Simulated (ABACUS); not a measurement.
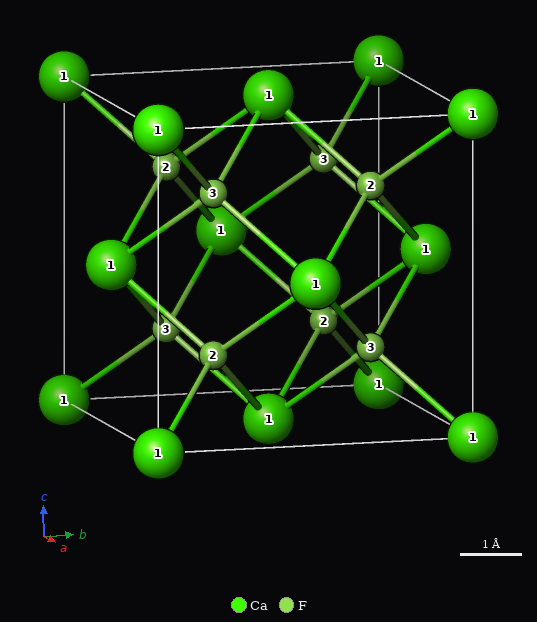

The structure as given in the input (ball-and-stick view of the cell 4 times as large as that of the calculation, set on its symmetry axes, seen slightly off an axis; atoms are numbered from 1 in the order of the input). Near neighbours in the crystal (not all of them lie inside the picture): Ca has 8 F at 2.37 Å; F has 4 Ca at 2.37 Å.

**Run report: CaF2, band-structure run**

The run: band-structure run of CaF2 (Fm-3m, 3 atoms in the cell). Method and program: Kohn-Sham DFT of a periodic cell, rPW86PBE, PseudoDojo NC SR 0.5 PBE stringent, no spin polarisation (ABACUS 3.10.1).

The structure derives from an entry of the Crystallography Open Database. It belongs to a series of runs on one base structure; here: bands on the converged density.

Input:
```
INPUT_PARAMETERS
suffix              CaF2
calculation         nscf
basis_type          pw
pseudo_dir          ./
symmetry            -1
dft_functional      GGA_X_RPW86+GGA_C_PBE
ecutwfc             84.0
pseudo_rcut         10
nspin               1
nbands              22
ks_solver           dav
smearing_method     fd
smearing_sigma      0.00367493
scf_thr             1e-08
scf_nmax            100
mixing_type         broyden
mixing_beta         0.7
init_chg            file
pw_diag_thr         1e-07
out_band            1
kpar                4
```

File STRU:
```
ATOMIC_SPECIES
Ca 40.0780 Ca.upf
F 18.9984 F.upf

LATTICE_CONSTANT
1.8897261246

LATTICE_VECTORS
3.8622172400 0.0000000000 0.0000000000
1.9311086200 3.3447782448 0.0000000000
1.9311086200 1.1149260816 3.1534871713

ATOMIC_POSITIONS
Direct

Ca
0.0
1
0.0000000000 0.0000000000 0.0000000000 1 1 1

F
0.0
2
0.7500000000 0.7500000000 0.7500000000 1 1 1
0.2500000000 0.2500000000 0.2500000000 1 1 1
```

File KPT:
```
K_POINTS
12
Line
0.00000000 0.00000000 0.00000000 10 // G
0.50000000 0.00000000 0.50000000 10 // X
0.50000000 0.25000000 0.75000000 10 // W
0.37500000 0.37500000 0.75000000 10 // K
0.00000000 0.00000000 0.00000000 10 // G
0.50000000 0.50000000 0.50000000 10 // L
0.62500000 0.25000000 0.62500000 10 // U
0.50000000 0.25000000 0.75000000 10 // W
0.50000000 0.50000000 0.50000000 10 // L
0.37500000 0.37500000 0.75000000 1 // K
0.62500000 0.25000000 0.62500000 10 // U
0.50000000 0.00000000 0.50000000 1 // X
```

Command:
```bash
OMP_NUM_THREADS=1 mpirun -np 4 abacus > log
```

The program's output:
```
ABACUS v3.10.1

               Atomic-orbital Based Ab-initio Computation at UStc

 ------------------------------------------------------------------------------------

 READING GENERAL INFORMATION
                           global_out_dir = OUT.CaF2/
                           global_in_card = INPUT
                               pseudo_dir = ./
                              orbital_dir =
                                    DSIZE = 4
                                    GSIZE = 1

 READING UNITCELL INFORMATION
                                    ntype = 2
                  lattice constant (Bohr) = 1.88973
              lattice constant (Angstrom) = 1

 READING ATOM TYPE 1
                               atom label = Ca
                      L=0, number of zeta = 1
                      L=1, number of zeta = 1
                      L=2, number of zeta = 1
             number of atom for this type = 1

 READING ATOM TYPE 2
                               atom label = F
                      L=0, number of zeta = 1
                      L=1, number of zeta = 1
                      L=2, number of zeta = 1
             number of atom for this type = 2

                        TOTAL ATOM NUMBER = 3
DIRECT COORDINATES
    atom                   x                   y                   z     mag                  vx                  vy                  vz
taud_Ca1            0.0000000000        0.0000000000        0.0000000000  0.0000        0.0000000000        0.0000000000        0.0000000000
taud_F1            0.7500000000        0.7500000000        0.7500000000  0.0000        0.0000000000        0.0000000000        0.0000000000
taud_F2            0.2500000000        0.2500000000        0.2500000000  0.0000        0.0000000000        0.0000000000        0.0000000000

                          Volume (Bohr^3) = 274.911
                             Volume (A^3) = 40.7375

 Lattice vectors: (Cartesian coordinate: in unit of a_0)
             +3.86222                  +0                  +0
             +1.93111            +3.34478                  +0
             +1.93111            +1.11493            +3.15349
 Reciprocal vectors: (Cartesian coordinate: in unit of 2 pi/a_0)
            +0.258919           -0.149487           -0.105703
                   -0           +0.298973           -0.105703
                   +0                  -0           +0.317109
 The esolver type has been set to : ksdft_pw

                PAO radial cut off (Bohr) = 10

 Read in pseudopotential file is Ca.upf
                     pseudopotential type = NC
          exchange-correlation functional = PBE
                 nonlocal core correction = 1
                        valence electrons = 10
                                     lmax = 2
                           number of zeta = 3
                     number of projectors = 6
                           L of projector = 0
                           L of projector = 0
                           L of projector = 1
                           L of projector = 1
                           L of projector = 2
                           L of projector = 2
 XC functional updated to : GGA_X_RPW86+GGA_C_PBE
          exchange-correlation functional = GGA_X_RPW86+GGA_C_PBE
                PAO radial cut off (Bohr) = 10

 Read in pseudopotential file is F.upf
                     pseudopotential type = NC
          exchange-correlation functional = PBE
                 nonlocal core correction = 1
                        valence electrons = 7
                                     lmax = 2
                           number of zeta = 2
                     number of projectors = 5
                           L of projector = 0
                           L of projector = 0
                           L of projector = 1
                           L of projector = 1
                           L of projector = 2
 XC functional updated to : GGA_X_RPW86+GGA_C_PBE
          exchange-correlation functional = GGA_X_RPW86+GGA_C_PBE
     initial pseudo atomic orbital number = 13

 SETUP THE ELECTRONS NUMBER
            electron number of element Ca = 10
      total electron number of element Ca = 10
             electron number of element F = 7
       total electron number of element F = 14
            AUTOSET number of electrons:  = 24
                           occupied bands = 12
                                   NBANDS = 22
                                   NLOCAL = 27

%%%%%%%%%%%%%%%%%%%%%%%%%%%%%%%%%%%%%%%%%%%%%%%%%%%%%%%%%%%%%%%%%%%%%%%%%%%%%%%%%%%%%%%%%%%%%%%%%%%%%%%%%%
 Warning: the number of valence electrons in pseudopotential > 2 for Ca: [Ar] 4s2
 Pseudopotentials with additional electrons can yield (more) accurate outcomes, but may be less efficient.
 If you're confident that your chosen pseudopotential is appropriate, you can safely ignore this warning.
%%%%%%%%%%%%%%%%%%%%%%%%%%%%%%%%%%%%%%%%%%%%%%%%%%%%%%%%%%%%%%%%%%%%%%%%%%%%%%%%%%%%%%%%%%%%%%%%%%%%%%%%%%

 SETUP THE PLANE WAVE BASIS
 energy cutoff for charge/potential (unit:Ry) = 336
            fft grid for charge/potential = [ 45, 45, 45 ]
                        fft grid division = [ 1, 1, 1 ]
        big fft grid for charge/potential = [ 45, 45, 45 ]
                                     nbxx = 91125
                                     nrxx = 91125

 SETUP PLANE WAVES FOR CHARGE/POTENTIAL
                    number of plane waves = 28571
                         number of sticks = 1237

 PARALLEL PW FOR CHARGE/POTENTIAL
     PROC   COLUMNS(POT)             PW
        1           1237          28571
 --------------- sum -------------------
        1           1237          28571
                            number of |g| = 304
                                  max |g| = 30.3016
                                  min |g| = 0

----------- Double Check Mixing Parameters Begin ------------
mixing_type: broyden
mixing_beta: 0.7
mixing_gg0: 1
mixing_gg0_min: 0.1
mixing_ndim: 8
----------- Double Check Mixing Parameters End ------------

 SETUP K-POINTS
                                    nspin = 1
                                   nkstot = 102
K-POINTS DIRECT COORDINATES
 KPOINTS    DIRECT_X    DIRECT_Y    DIRECT_Z  WEIGHT
       1  0.00000000  0.00000000  0.00000000  1.0000
       2  0.05000000  0.00000000  0.05000000  1.0000
       3  0.10000000  0.00000000  0.10000000  1.0000
       4  0.15000000  0.00000000  0.15000000  1.0000
       5  0.20000000  0.00000000  0.20000000  1.0000
       6  0.25000000  0.00000000  0.25000000  1.0000
       7  0.30000000  0.00000000  0.30000000  1.0000
       8  0.35000000  0.00000000  0.35000000  1.0000
       9  0.40000000  0.00000000  0.40000000  1.0000
      10  0.45000000  0.00000000  0.45000000  1.0000
      11  0.50000000  0.00000000  0.50000000  1.0000
      12  0.50000000  0.02500000  0.52500000  1.0000
      13  0.50000000  0.05000000  0.55000000  1.0000
      14  0.50000000  0.07500000  0.57500000  1.0000
      15  0.50000000  0.10000000  0.60000000  1.0000
      16  0.50000000  0.12500000  0.62500000  1.0000
      17  0.50000000  0.15000000  0.65000000  1.0000
      18  0.50000000  0.17500000  0.67500000  1.0000
      19  0.50000000  0.20000000  0.70000000  1.0000
      20  0.50000000  0.22500000  0.72500000  1.0000
      21  0.50000000  0.25000000  0.75000000  1.0000
      22  0.48750000  0.26250000  0.75000000  1.0000
      23  0.47500000  0.27500000  0.75000000  1.0000
      24  0.46250000  0.28750000  0.75000000  1.0000
      25  0.45000000  0.30000000  0.75000000  1.0000
      26  0.43750000  0.31250000  0.75000000  1.0000
      27  0.42500000  0.32500000  0.75000000  1.0000
      28  0.41250000  0.33750000  0.75000000  1.0000
      29  0.40000000  0.35000000  0.75000000  1.0000
      30  0.38750000  0.36250000  0.75000000  1.0000
[... 72 further k points ...]

           k-point number in this process = 26
       minimum distributed K point number = 25

[... K-POINTS CARTESIAN COORDINATES: 26 rows ...]

[... K-POINTS DIRECT COORDINATES: 26 rows ...]

 SETUP PLANE WAVES FOR WAVE FUNCTIONS
     energy cutoff for wavefunc (unit:Ry) = 84
              fft grid for wave functions = [ 45, 45, 45 ]
                    number of plane waves = 4477
                         number of sticks = 361

 PARALLEL PW FOR WAVE FUNCTIONS
     PROC   COLUMNS(POT)             PW
        1            361           4477
 --------------- sum -------------------
        1            361           4477

 SETUP NONLOCAL PSEUDOPOTENTIALS IN PLANE WAVE BASIS
 Ca non-local projectors:
 projector 1 L=0
 projector 2 L=0
 projector 3 L=1
 projector 4 L=1
 projector 5 L=2
 projector 6 L=2
 F non-local projectors:
 projector 1 L=0
 projector 2 L=0
 projector 3 L=1
 projector 4 L=1
 projector 5 L=2
      TOTAL NUMBER OF NONLOCAL PROJECTORS = 44

 Init Non-Local PseudoPotential table :
 Init Non-Local-Pseudopotential done.

                                     npwx = 3599

 Make real space PAO into reciprocal space.
       max mesh points in Pseudopotential = 1001
     dq(describe PAO in reciprocal space) = 0.01
                                    max q = 1104

 number of pseudo atomic orbitals for Ca is 3
WARNING: norm of atomic wavefunction # 3 of atomic type Ca is 0.998766, renormalized

 number of pseudo atomic orbitals for F is 2

 -------------------------------------------
 NONSELF-CONSISTENT
 -------------------------------------------
                                 init_chg = file
 try to read charge from file
 Read in the charge density: OUT.CaF2//CaF2-CHARGE-DENSITY.restart

 PW ALGORITHM --------------- ION=   1  ELEC=   1--------------------------------
 k(1/102) Iter steps (avg)=11 threshold=1e-07
 k(2/102) Iter steps (avg)=15 threshold=1e-07
 k(3/102) Iter steps (avg)=18 threshold=1e-07
 k(4/102) Iter steps (avg)=13 threshold=1e-07
 k(5/102) Iter steps (avg)=12 threshold=1e-07
 k(6/102) Iter steps (avg)=12 threshold=1e-07
 k(7/102) Iter steps (avg)=11 threshold=1e-07
 k(8/102) Iter steps (avg)=11 threshold=1e-07
 k(9/102) Iter steps (avg)=11 threshold=1e-07
 k(10/102) Iter steps (avg)=11 threshold=1e-07
 k(11/102) Iter steps (avg)=11 threshold=1e-07
 k(12/102) Iter steps (avg)=12 threshold=1e-07
 k(13/102) Iter steps (avg)=12 threshold=1e-07
 k(14/102) Iter steps (avg)=12 threshold=1e-07
 k(15/102) Iter steps (avg)=13 threshold=1e-07
 k(16/102) Iter steps (avg)=13 threshold=1e-07
 k(17/102) Iter steps (avg)=13 threshold=1e-07
 k(18/102) Iter steps (avg)=12 threshold=1e-07
 k(19/102) Iter steps (avg)=15 threshold=1e-07
 k(20/102) Iter steps (avg)=16 threshold=1e-07
 k(21/102) Iter steps (avg)=20 threshold=1e-07
 k(22/102) Iter steps (avg)=16 threshold=1e-07
 k(23/102) Iter steps (avg)=16 threshold=1e-07
 k(24/102) Iter steps (avg)=15 threshold=1e-07
 k(25/102) Iter steps (avg)=13 threshold=1e-07
 k(26/102) Iter steps (avg)=13 threshold=1e-07
[... levels at 26 k points of this process ...]

 Density error is 0.00000000000
                          Error Threshold = 1.00000000000e-07
----------------------------------------------------------
     Energy           Rydberg                 eV
----------------------------------------------------------
 E_KohnSham     -177.0158688350      -2408.4244525770
 E_KS(sigma->0) -177.0158688350      -2408.4244525770
 E_Harris       -177.0158688350      -2408.4244525770
 E_band         -13.7049466718       -186.4653655230
 E_one_elec     -64.3855738451       -876.0106732931
 E_Hartree      44.9737309442        611.8990011607
 E_xc           -37.5520486110       -510.9218326831
 E_Ewald        -120.0519773231      -1633.3909477615
 E_entropy(-TS) 0.0000000000         0.0000000000
 E_descf        0.0000000000         0.0000000000
 E_exx          0.0000000000         0.0000000000
 E_Fermi        0.5949377606         8.0945435002
----------------------------------------------------------

 charge density convergence is achieved
 final etot is -2408.4244526 eV
 EFERMI = 8.0945435002 eV

 STATE ENERGY(eV) AND OCCUPATIONS    NSPIN == 1
 1/26 kpoint (Cartesian) = 0.0000 0.0000 0.0000 (3527 pws)
       1       -32.7005      0.0196078
       2       -16.5388      0.0196078
       3       -15.7651      0.0196078
       4       -13.6300      0.0196078
       5       -13.6300      0.0196078
       6       -13.6300      0.0196078
       7        1.19125      0.0196078
       8        1.19125      0.0196078
       9        1.19125      0.0196078
      10        3.02709      0.0196078
      11        3.02709      0.0196078
      12        3.02709      0.0196078
      13        10.5045    2.28937e-23
      14        12.4659    2.10369e-40
      15        12.4659    2.10348e-40
      16        14.5316    2.40373e-58
      17        14.5316    2.40373e-58
      18        14.5316    2.40373e-58
      19        20.1563        0.00000
      20        20.1563        0.00000
      21        20.1563        0.00000
      22        26.0629        0.00000

 2/26 kpoint (Cartesian) = 0.012946 -0.0074743 0.010570 (3595 pws)
       1       -32.6995      0.0196078
       2       -16.5488      0.0196078
       3       -15.7729      0.0196078
       4       -13.6326      0.0196078
       5       -13.6326      0.0196078
       6       -13.6124      0.0196078
       7        1.19862      0.0196078
       8        1.19862      0.0196078
       9        1.23525      0.0196078
      10        2.95039      0.0196078
      11        3.02914      0.0196078
      12        3.02914      0.0196078
      13        10.5947    3.77196e-24
      14        12.4596    2.39006e-40
      15        12.4855    1.42172e-40
      16        14.5002    4.50617e-58
      17        14.5208    2.98393e-58
      18        14.5208    2.98393e-58
      19        20.0830        0.00000
      20        20.1774        0.00000
      21        20.1774        0.00000
      22        26.2752        0.00000

 3/26 kpoint (Cartesian) = 0.025892 -0.014949 0.021141 (3599 pws)
       1       -32.6963      0.0196078
       2       -16.5771      0.0196078
       3       -15.7954      0.0196078
       4       -13.6400      0.0196078
       5       -13.6400      0.0196078
       6       -13.5616      0.0196078
       7        1.22082      0.0196078
       8        1.22082      0.0196078
       9        1.36443      0.0196078
      10        2.73560      0.0196078
      11        3.03406      0.0196078
      12        3.03406      0.0196078
      13        10.8528    2.16064e-26
      14        12.4372    3.73877e-40
      15        12.5430    4.50055e-41
      16        14.4068    2.91922e-57
      17        14.4901    5.50663e-58
      18        14.4901    5.50663e-58
      19        19.9141        0.00000
      20        20.2369        0.00000
      21        20.2369        0.00000
      22        26.0806        0.00000

 4/26 kpoint (Cartesian) = 0.038838 -0.022423 0.031711 (3595 pws)
       1       -32.6915      0.0196078
       2       -16.6196      0.0196078
       3       -15.8300      0.0196078
       4       -13.6516      0.0196078
       5       -13.6516      0.0196078
       6       -13.4838      0.0196078
       7        1.25784      0.0196078
       8        1.25784      0.0196078
       9        1.57025      0.0196078
      10        2.42090      0.0196078
      11        3.03858      0.0196078
      12        3.03858      0.0196078
      13        11.2430    8.81133e-30
      14        12.3990    8.02025e-40
      15        12.6346    7.20808e-42
      16        14.2542    6.16620e-56
      17        14.4445    1.37212e-57
      18        14.4445    1.37212e-57
      19        19.7468        0.00000
      20        20.3241        0.00000
      21        20.3241        0.00000
      22        25.2720        0.00000

 5/26 kpoint (Cartesian) = 0.051784 -0.029897 0.042281 (3583 pws)
       1       -32.6853      0.0196078
       2       -16.6705      0.0196078
       3       -15.8733      0.0196078
       4       -13.6661      0.0196078
       5       -13.6661      0.0196078
       6       -13.3877      0.0196078
       7        1.30903      0.0196078
       8        1.30903      0.0196078
       9        1.83845      0.0196078
      10        2.05224      0.0196078
      11        3.03850      0.0196078
      12        3.03850      0.0196078
      13        11.6741    1.58816e-33
      14        12.4035    7.32999e-40
      15        12.7537    6.65838e-43
      16        14.0490    3.74056e-54
      17        14.3904    4.04535e-57
      18        14.3904    4.04535e-57
      19        19.6484        0.00000
      20        20.4242        0.00000
      21        20.4242        0.00000
      22        24.2871        0.00000

 6/26 kpoint (Cartesian) = 0.064730 -0.037372 0.052852 (3591 pws)
       1       -32.6785      0.0196078
       2       -16.7238      0.0196078
       3       -15.9205      0.0196078
       4       -13.6822      0.0196078
       5       -13.6822      0.0196078
       6       -13.2831      0.0196078
       7        1.37242      0.0196078
       8        1.37242      0.0196078
       9        1.67232      0.0196078
      10        2.14890      0.0196078
      11        3.03011      0.0196078
      12        3.03011      0.0196078
      13        11.8535    4.39050e-35
      14        12.7287    1.09747e-42
      15        12.8910    4.27650e-44
      16        13.8026    5.15995e-52
      17        14.3349    1.22954e-56
      18        14.3349    1.22954e-56
      19        19.6375        0.00000
      20        20.5218        0.00000
      21        20.5218        0.00000
      22        23.1970        0.00000

[... levels at 20 further k points ...]

 --------------------------------------------
 !FINAL_ETOT_IS -2408.424452577026 eV
 --------------------------------------------

 Output bands in file: OUT.CaF2/BANDS_1.dat
```

Results in brief:

- outcome: converged
- space group (tolerance 0.01 Å): Fm-3m (225)
- electrons treated: 24
- Fermi energy of the self-consistent step: 7.763 eV
- gap on the band path: 7.22 eV
- hardware: 4 threads of Intel Xeon (Sapphire Rapids), 16 GiB of memory available, shared host
- wall time: 11 s (CPU time 45 s)
- peak memory: 0.44 GiB
